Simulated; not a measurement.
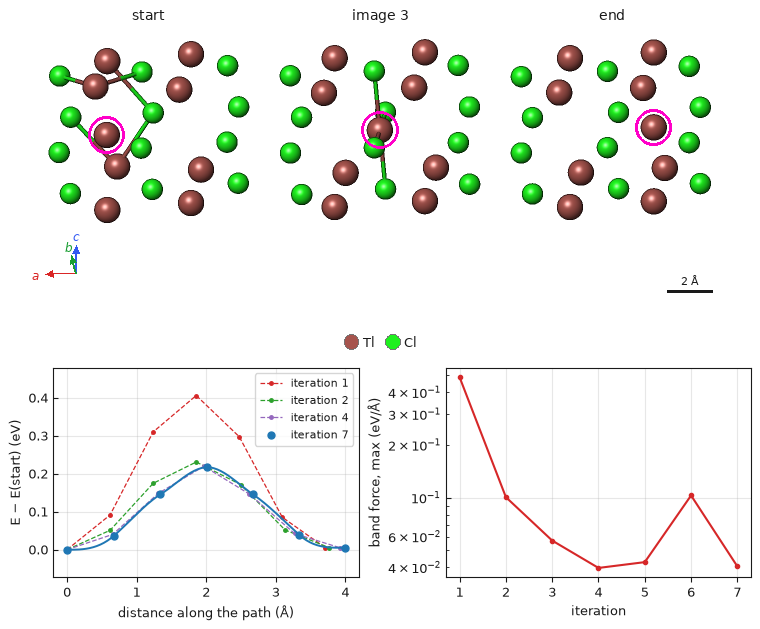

A nudged-elastic-band calculation for a defect cell of composition Tl₇Cl₈ with a Tl vacancy (15 atoms in the cell). Images are numbered from 0 (start) to 6 (end). The plot follows the band through its iterations. The picture is a ball-and-stick view of the atoms within 5.5 Å of the middle of the path, seen from a free direction. The moving atom is ringed, with any periodic copies. Bonds to atoms that aren't drawn are left out.

Method: DFT, PAW plane waves, PBE. Set-up: plane-wave cutoff 420 eV; k-point mesh 2 × 2 × 2; cold smearing 0.15 eV; 5 movable images; climbing image; force threshold 0.05 eV/Å; iteration limit 40.

### Judge this run.

The run is converged, with reservations. The band converged in 7 iterations. The largest component of the band force went from 0.49 to 0.041 eV/Å. The climbing image converged on the top of the path. Its curvatures weren't checked. The first iteration put the highest image at 0.406 eV. The highest point, image 3, lies 0.217 eV above the start and 0.212 eV above the end; the end is at +0.005 eV relative to the start.

Limits of the set-up: the cell has an odd number of electrons but was run without spin polarisation; the k-point mesh may be coarse for a cell with partly filled bands; the periodic images lie only 7.7 Å apart, so the values are limited by the cell's size.

Time and hardware: the run behind this (15 atoms in its input) took 5.2 min of wall time on 4 threads of Arm Neoverse V2, with a peak memory of 2.3 GiB. The command was `dft run input.yaml --threads 4 --pin off --max-ram 8192MiB --backend cpu --events-out ev --progress --plain --runs-dir out`. The host was shared with other jobs. The program was a development build.
